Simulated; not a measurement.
# What a change does: single-point calculation on W₃Si

System: W₃Si (8 atoms in the cell).
Method of run A: DFT, PBEsol, plane waves, PAW, no spin polarisation.

The structure derives from a Materials Project entry. Text and figures count atoms from 1; the logs count them from 0 in places.

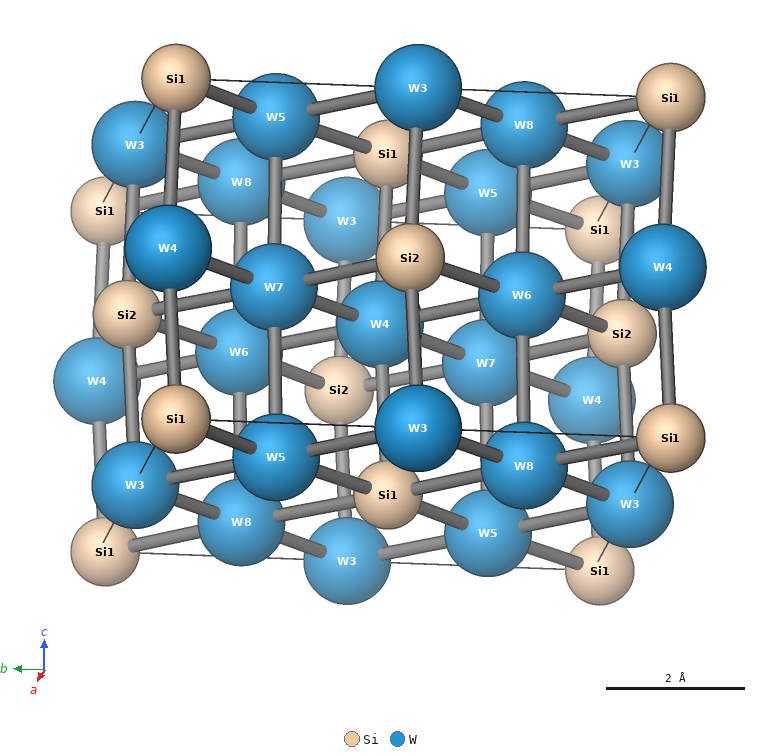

Fig. 1: The input geometry (ball-and-stick view of the cell 2 times as large as that of the calculation, set on its symmetry axes, seen at an oblique angle; atoms are numbered from 1 in the order of the input). An atom can appear more than once, as a periodic image.

### Input, run A
```yaml
crystal:
  lattice:
    - [0.0, -5.1543905733, 0.0]
    - [-5.1543905733, 0.0, 0.0]
    - [0.0, 0.0, -5.1543905733]
  atoms:
    - { symbol: Si, position: [0.0133755699, 0.0133755699, 0.0] }
    - { symbol: Si, position: [0.4866244301, 0.4866244301, 0.5] }
    - { symbol: W, position: [0.5027266135, 0.5027266135, 0.0] }
    - { symbol: W, position: [0.9972733865, 0.9972733865, 0.5] }
    - { symbol: W, position: [0.5073633016, -0.0027266135, 0.0] }
    - { symbol: W, position: [-0.0073633016, 0.5027266135, 0.5] }
    - { symbol: W, position: [0.5027266135, -0.0073633016, 0.5] }
    - { symbol: W, position: [-0.0027266135, 0.5073633016, 0.0] }
basis:
  ecutwfc: 420
  xc_grid: 3
  ecutrho_ratio: 8
kpoints:
  mp_grid: { grid: [15, 15, 15] }
hamiltonian:
  xc: pbesol
scf:
  occupations: { method: gaussian, width: 0.15 }
output:
  forces: true
  eigenvalues: true
  stress: true
```

Command:
```bash
dft run input.yaml --threads 2 --pin off --max-ram 5120MiB --backend cpu --events-out ev --progress --plain --runs-dir out
```

Hardware: 2 threads of Intel Xeon @ 2.50GHz (Skylake/Cascade Lake), 189 GiB of memory available, shared host.

### Output, shortened to warnings, some set-up lines, iterations and results (run A)
```
Basis set: ecut = 420 eV, 2721 PW (Γ), exchange–correlation on 150×150×150 points (27 copies of the dense FFT grid, shifted against one another)
Symmetry: 8 space group operations
k-points: 512 of 3375
Initial density: superposition of atomic densities (neutral atoms: chi_scale 0, normalization atom), corrected by the library's trained network
[...]
SCF iter   1: F=—  HF=-62771.566001 eV  |F-HF|=—  |Δ(HF+E_count)|=         —  Δρ=5.82e-3  dr2=3.01e-2  ethr=1.77e-3  ⟨swp⟩=5.4  Hψ=109636  notcnv=0
SCF iter   2: F=—  HF=-62771.560414 eV  |F-HF|=—  |Δ(HF+E_count)|=   5.59e-3  Δρ=3.18e-3  dr2=9.12e-3  ethr=3.27e-5  ⟨swp⟩=1.3  Hψ=38533  notcnv=0
SCF iter   3: F=—  HF=-62771.558661 eV  |F-HF|=—  |Δ(HF+E_count)|=   1.75e-3  Δρ=2.48e-4  dr2=8.09e-5  ethr=9.91e-6  ⟨swp⟩=2.0  Hψ=38241  notcnv=0
SCF iter   4: F=—  HF=-62771.558660 eV  |F-HF|=—  |Δ(HF+E_count)|=   1.70e-6  Δρ=5.86e-5  dr2=5.58e-6  ethr=8.79e-8  ⟨swp⟩=2.0  Hψ=46647  notcnv=0
SCF iter   5: F=—  HF=-62771.558659 eV  |F-HF|=—  |Δ(HF+E_count)|=   9.38e-7  Δρ=1.34e-5  dr2=3.55e-7  ethr=6.07e-9  ⟨swp⟩=2.0  Hψ=38761  notcnv=0
SCF iter   6: F=-62771.558659 eV  HF=-62771.558659 eV  |F-HF|=6.56e-9  |Δ(HF+E_count)|=   7.48e-8  Δρ=3.19e-6  dr2=1.67e-8  ethr=1.09e-10  ⟨swp⟩=9.0  Hψ=110317  notcnv=0
SCF 1 converged in 6 iterations: F = -62771.558659 eV  dr2 = 1.67e-8
SCF converged after 6 iterations
Free energy (F): -62771.558659 eV
Harris-Foulkes:  -62771.558659 eV  (|F-HF|=6.56e-9)
Internal energy: -62771.447725 eV  (E = F + TS)
E sigma→0 (E₀):  -62771.503192 eV
Entropy (-TS):   -0.110934 eV (-13.867 meV/atom)
Fermi energy:    17.225736 eV
--- Per-component energies (eV) ---
  E_band       = -817.774231
  E_kinetic    = 2780.867247
  E_local      = -5250.487204  (includes V_loc(G=0)·N_el)
  E_nonlocal   = 86.545550
  E_hartree    = 1927.112494
  E_xc         = -1694.901431
  E_vxc        = -1518.325588  (∫ρ·V_xc dr)
  E_paw        = -51617.329648  (= ΣΔE_a)
  E_vpaw       = -770.601635  (= ΣTr[D̂ρ^β])
  E_aug_tail   = -0.000015  (compensation charges beyond the density's cutoff)
  E_ewald      = -9004.648590
  E_core_change = 1.393874  (= ΣΔE_core)
  E_smearing   = -0.110934  (= −TS)
  E_closure    = 0.000000  (closes the sum)
  Σ components = -62771.558659   (vs F -62771.558659, Δ=0.00e0)
--- Forces (eV/Å), atoms counted from 1 ---
  atom   1  Si    -0.17999331    -0.17999331     0.00000000
  atom   2  Si     0.17999331     0.17999331     0.00000000
  atom   3  W     -0.22833224    -0.22833224     0.00000000
  atom   4  W      0.22833224     0.22833224     0.00000000
  atom   5  W      0.21708270    -0.76603380     0.00000000
  atom   6  W     -0.21708270     0.76603380     0.00000000
  atom   7  W      0.76603380    -0.21708270     0.00000000
  atom   8  W     -0.76603380     0.21708270     0.00000000
  max |Σ_I F_I| component: 3.05e-16 eV/Å
--- Stress (GPa, compression-positive) ---
        0.363905      -0.233614       0.000000
       -0.233614       0.363905       0.000000
        0.000000       0.000000      -0.154878
  P = ⅓ Tr σ = 0.1910 GPa (1.910 kbar)
```

For run B the input was changed thus:
```diff
-  xc_grid: 3
-  ecutrho_ratio: 8
-  mp_grid: { grid: [15, 15, 15] }
+  mp_grid: { grid: [10, 10, 10] }
```

What does this change do to the results?

The free energy of run B is 4.4 meV per atom lower, the joint effect of these numerical settings. The largest force goes from 0.796 to 0.734 eV/Å. The number of SCF iterations is the same. The irreducible k-points go from 512 to 186. On the same kind of shared host run B took about 0.34 times as long.

### Output, shortened to warnings, some set-up lines, iterations and results (run B)
```
Basis set: ecut = 420 eV, 2721 PW (Γ), exchange–correlation on 72×72×72 points (8 copies of the dense FFT grid, shifted against one another)
Symmetry: 8 space group operations
k-points: 186 of 1000
Initial density: superposition of atomic densities (neutral atoms: chi_scale 0, normalization atom), corrected by the library's trained network
[...]
SCF iter   1: F=—  HF=-62771.600745 eV  |F-HF|=—  |Δ(HF+E_count)|=         —  Δρ=5.70e-3  dr2=2.74e-2  ethr=1.77e-3  ⟨swp⟩=5.4  Hψ=39690  notcnv=0
SCF iter   2: F=—  HF=-62771.595597 eV  |F-HF|=—  |Δ(HF+E_count)|=   5.15e-3  Δρ=3.14e-3  dr2=8.42e-3  ethr=2.98e-5  ⟨swp⟩=1.6  Hψ=16610  notcnv=0  defer=1
SCF iter   3: F=—  HF=-62771.594041 eV  |F-HF|=—  |Δ(HF+E_count)|=   1.56e-3  Δρ=2.33e-4  dr2=7.11e-5  ethr=9.15e-6  ⟨swp⟩=2.0  Hψ=13977  notcnv=0  defer=1
SCF iter   4: F=—  HF=-62771.593947 eV  |F-HF|=—  |Δ(HF+E_count)|=   9.39e-5  Δρ=5.45e-5  dr2=4.54e-6  ethr=7.73e-8  ⟨swp⟩=2.4  Hψ=17272  notcnv=0  defer=1
SCF iter   5: F=—  HF=-62771.593946 eV  |F-HF|=—  |Δ(HF+E_count)|=   6.46e-7  Δρ=1.22e-5  dr2=3.00e-7  ethr=4.93e-9  ⟨swp⟩=2.0  Hψ=13834  notcnv=0  defer=1
SCF iter   6: F=-62771.593946 eV  HF=-62771.593946 eV  |F-HF|=6.45e-9  |Δ(HF+E_count)|=   5.99e-8  Δρ=2.91e-6  dr2=1.47e-8  ethr=1.09e-10  ⟨swp⟩=8.6  Hψ=39878  notcnv=0
SCF 1 converged in 6 iterations: F = -62771.593946 eV  dr2 = 1.47e-8
SCF converged after 6 iterations
Free energy (F): -62771.593946 eV
Harris-Foulkes:  -62771.593946 eV  (|F-HF|=6.45e-9)
Internal energy: -62771.497816 eV  (E = F + TS)
E sigma→0 (E₀):  -62771.545881 eV
Entropy (-TS):   -0.096130 eV (-12.016 meV/atom)
Fermi energy:    17.227042 eV
--- Per-component energies (eV) ---
  E_band       = -817.621176
  E_kinetic    = 2780.892485
  E_local      = -5250.756261  (includes V_loc(G=0)·N_el)
  E_nonlocal   = 86.558537
  E_hartree    = 1927.321342
  E_xc         = -1694.921155
  E_vxc        = -1518.351366  (∫ρ·V_xc dr)
  E_paw        = -51617.337679  (= ΣΔE_a)
  E_vpaw       = -770.610239  (= ΣTr[D̂ρ^β])
  E_aug_tail   = -0.000370  (compensation charges beyond the density's cutoff)
  E_ewald      = -9004.648590
  E_core_change = 1.393874  (= ΣΔE_core)
  E_smearing   = -0.096130  (= −TS)
  E_closure    = 0.000000  (closes the sum)
  Σ components = -62771.593946   (vs F -62771.593946, Δ=0.00e0)
--- Forces (eV/Å), atoms counted from 1 ---
  atom   1  Si    -0.17651983    -0.17651983     0.00000000
  atom   2  Si     0.17651983     0.17651983     0.00000000
  atom   3  W     -0.23090738    -0.23090738     0.00000000
  atom   4  W      0.23090738     0.23090738     0.00000000
  atom   5  W      0.22524746    -0.69869605     0.00000000
  atom   6  W     -0.22524746     0.69869605     0.00000000
  atom   7  W      0.69869605    -0.22524746     0.00000000
  atom   8  W     -0.69869605     0.22524746     0.00000000
  max |Σ_I F_I| component: 2.78e-17 eV/Å
--- Stress (GPa, compression-positive) ---
        0.350550      -0.191304       0.000000
       -0.191304       0.350550       0.000000
        0.000000       0.000000      -0.147939
  P = ⅓ Tr σ = 0.1844 GPa (1.844 kbar)
```

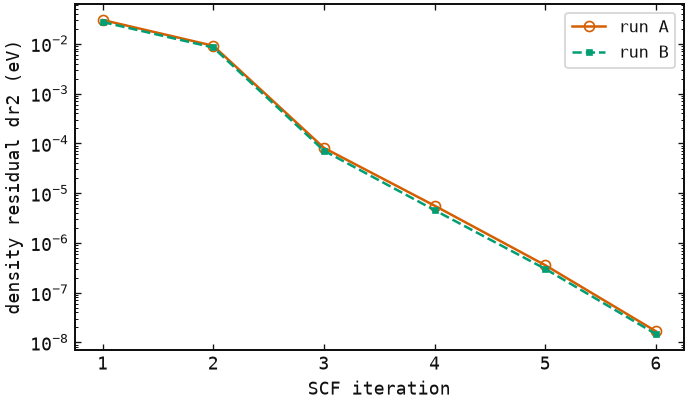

Fig. 2: Convergence of the two runs: density residual dr2 against the SCF iteration. Run A takes 6 iterations in all, and run B takes 6.

### The two runs side by side

| quantity | run A | run B |
| --- | --- | --- |
| outcome | converged | converged |
| free energy per atom (eV) | −7846.4448 | −7846.4492 |
| energy per atom, smearing taken to zero (eV) | −7846.4379 | −7846.4432 |
| gap on the mesh (eV) | 0.00 | 0.00 |
| pressure (GPa) | 0.19 | 0.18 |
| largest force (eV/Å) | 0.796 | 0.734 |
| SCF iterations | 6 | 6 |
| irreducible k-points | 512 | 186 |
| plane waves at Γ | 2721 | 2721 |
| wall time (shared host) | 3.2 min | 65 s |

For both runs: Spin–orbit coupling is left out, which matters for W.
